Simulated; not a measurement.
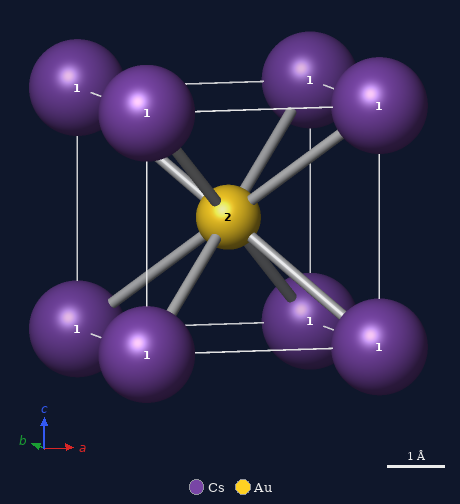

This is crystalline CsAu (set up in Pm-3m). Style: ball-and-stick. Shown: the cell of the calculation, slightly off an axis.

Theory: DFT, LDA, PAW with the program's default frozen-core files, scalar-relativistic. (plane-wave cutoff 420 eV; k-point mesh 7 × 7 × 7; occupations fermi dirac; smearing width 0.02 eV; no spin polarisation)

Now this is done to it. All lengths are scaled by +2.0 % (volume +6.0 %), the atoms keeping their fractional coordinates. No relaxation follows.

What does the calculation give for the changed structure?

Energy change: +36.7 meV per atom. The pressure goes from −2.3 to −2.7 GPa. All forces vanish by symmetry. The gap on the k-mesh stays at 1.61 eV. Near-neighbour distances before and after: Au–Cs 3.709 → 3.782 Å. The space group stays Pm-3m (No. 221).

The changed structure in the same view:

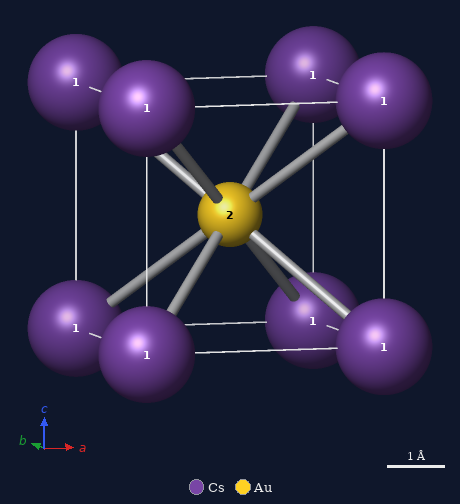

Of two timed runs behind this (inputs of 2 atoms), the shorter needed 3.7 s of wall time and the longer 13 s, on one thread (processor not recorded). The program was a development build.
